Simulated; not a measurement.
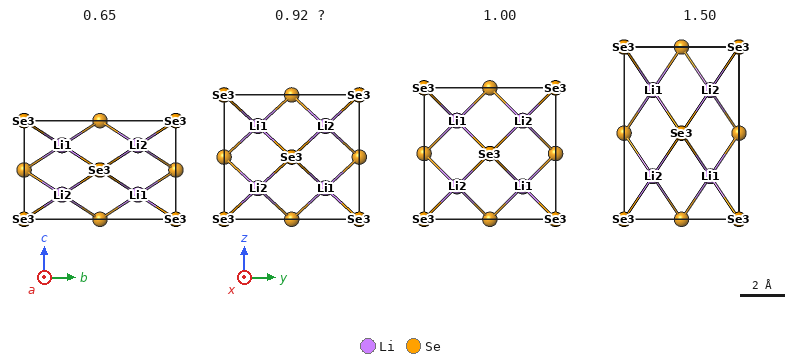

A scan of crystalline Li2Se (Fm-3m): the ratio of the cell's length along z to its lengths across, counted as 1 for the reference, is changed at fixed volume (a tetragonal or Bain path), with the atoms kept at their fractional coordinates. x, y and z are the Cartesian axes of the input. A ball-and-stick model of the conventional cell (4 times the calculation's cell), seen along the a axis. Lengths and directions refer to the drawn axes.

Level of theory: DFT r2SCAN, scalar-relativistic, plane waves, PAW. Set-up: plane-wave cutoff 500 eV; k-point mesh 8 × 8 × 8; occupations gaussian; smearing width 0.05 eV; no spin polarisation. Energies (free energies at the smearing named) are counted from the cell as listed in its source, which wasn't relaxed.

```csv
axial ratio over its reference value,energy change (meV/atom)
0.650,347
0.707,222
0.780,114
0.850,49
0.920,?
0.960,3
1.000,0
1.050,5
1.100,19
1.200,72
1.300,157
1.414,290
1.500,414
```

### Fill in the missing row.

A straight line between the two neighbours gives 20 meV/atom. A cubic through the four nearest rows (0.780, 0.850, 0.960, 1.000) gives, with Lagrange weights, (−0.0808)(114) + (0.3879)(49) + (0.9899)(3) + (−0.2970)(0) = 13 meV/atom. The calculation gives 13 meV/atom, so the cubic is right to the digits shown and the straight line 7 meV/atom too high, as the curve bends upwards here.

The whole profile:

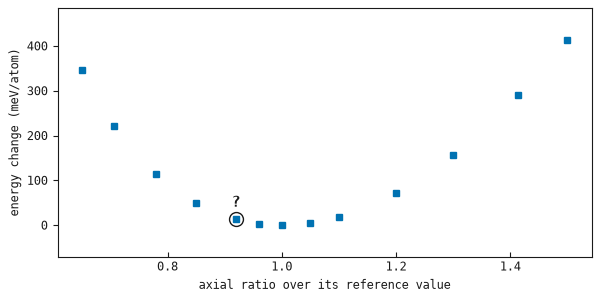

Run times: 13 of the runs behind this (r2SCAN single point; inputs of 3 atoms) needed 5.8 to 13 s of wall time each (median 9.3 s), on one thread of Arm Neoverse V1. Launch command: `dft run input.yaml --threads 1 --pin off --max-ram 2560MiB --backend cpu --events-out ev --progress --plain --runs-dir out`. The hosts were shared with other jobs. The program was a development build.
